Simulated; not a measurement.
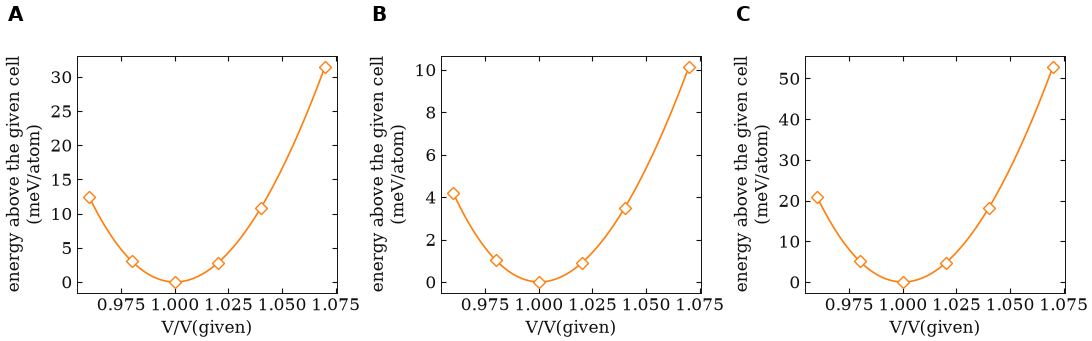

Each panel shows the energy above the given cell against V/V(given) for one of these solids: LaSi₃Ir, I4mm (No. 107), 18.1 Å³/atom; TlI, Pm-3m (No. 221), 38.2 Å³/atom; ZrOs, Pm-3m (No. 221), 17.5 Å³/atom.

Calculation: plane-wave density functional theory, PAW datasets, Gaussian smearing 0.05 eV: equation of state, the given cell scaled in volume with shape and atoms relaxed at each volume (as far as symmetry leaves them free); third-order Birch-Murnaghan fit. Level: r2SCAN, no spin polarisation.

### Which panel belongs to which solid?

A is LaSi₃Ir (energy above the given cell from 0.00 meV/atom to 31.50 meV/atom, V0 18.14 Å³/atom, B0 128 GPa); B is TlI (energy above the given cell from 0.00 meV/atom to 10.15 meV/atom, V0 38.26 Å³/atom, B0 20 GPa); C is ZrOs (energy above the given cell from 0.00 meV/atom to 52.90 meV/atom, V0 17.5 Å³/atom, B0 223 GPa).

Timing: 18 of the runs behind this (inputs of 2 to 5 atoms) took 2.8 to 89 s of wall time each (median 3.9 s), on 2 to 4 threads of Arm Neoverse V1. The hosts were shared, so the times are rough. The program was a development build.
